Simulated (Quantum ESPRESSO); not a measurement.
System: Re (space group P6_3/mmc).

How it was computed, with Quantum ESPRESSO 7.5: plane-wave DFT, no spin polarisation; energies at scaled volumes of the given cell, shape and fractions fixed, counted from the fit's minimum, third-order Birch-Murnaghan fit. All runs: no spin polarisation.

- occupations: Fermi–Dirac
- smearing width: 0.05 eV

Settings that differ: LDA: density cutoff 4900 eV, wave cutoff 612 eV, k mesh 11×11×3, potentials GBRV-1.5-LDA; PBEsol: density cutoff 4900 eV, wave cutoff 612 eV, k mesh 11×11×3, potentials GBRV-1.5-PBEsol; r2SCAN: density cutoff 3810 eV, wave cutoff 952 eV, k mesh 4×4×1, potentials SG15-PBE-1.2.

Describe the result: the energy against volume, with one curve for each functional. The cases: LDA; PBEsol; r2SCAN.

The fitted equilibrium volumes, smallest first, are LDA 14.342, PBEsol 14.552, r2SCAN 14.663 Å³/atom. The fitted bulk moduli, smallest first, are r2SCAN 384.1, PBEsol 391.3, LDA 404.6 GPa.

LDA:
| volume (Å³/atom) | energy (meV/atom) |
| --- | --- |
| 13.92 | 16 |
| 14.22 | 1 |
| 14.51 | 3 |
| 14.81 | 18 |
| 15.11 | 47 |
| 15.40 | 87 |
| 15.70 | 138 |

PBEsol:
| volume (Å³/atom) | energy (meV/atom) |
| --- | --- |
| 13.92 | 36.00 |
| 14.22 | 9.72 |
| 14.51 | 0.11 |
| 14.81 | 5.45 |
| 15.11 | 24.20 |
| 15.40 | 54.94 |
| 15.70 | 96.39 |

r2SCAN:
| volume (Å³/atom) | energy (meV/atom) |
| --- | --- |
| 13.92 | 49.11 |
| 14.22 | 17.05 |
| 14.51 | 1.84 |
| 14.81 | 1.76 |
| 15.11 | 15.29 |
| 15.40 | 41.10 |
| 15.70 | 77.96 |

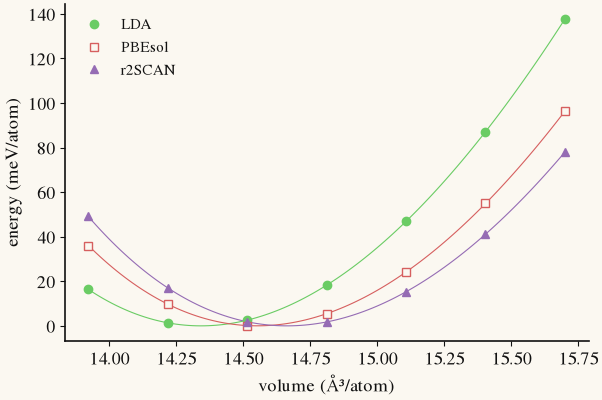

Caveats: coarse k mesh (r2SCAN); potentials made for another functional (r2SCAN); the atomic fractions, and in a volume scan the shape, are frozen while scaling, which makes layered, chain and framework solids too stiff.

Wall times with 4 atoms in the input: PBEsol single point (7 runs), 22 to 24 s each; LDA single point (7 runs), 22 to 28 s each; r2SCAN single point (7 runs), 41 to 48 s each; PBEsol equation of state, 2.7 min; LDA equation of state, 2.8 min; r2SCAN equation of state, 5.1 min. They ran on 2 MPI ranks of Intel Xeon 6975P-C (Granite Rapids). Launch command of the longest: `OMP_NUM_THREADS=1 mpirun -n 2 pw.x -in pw.in > pw.out`. The times give a sense of scale, and aren't a controlled comparison. The hosts were shared with other jobs, which can slow a run.
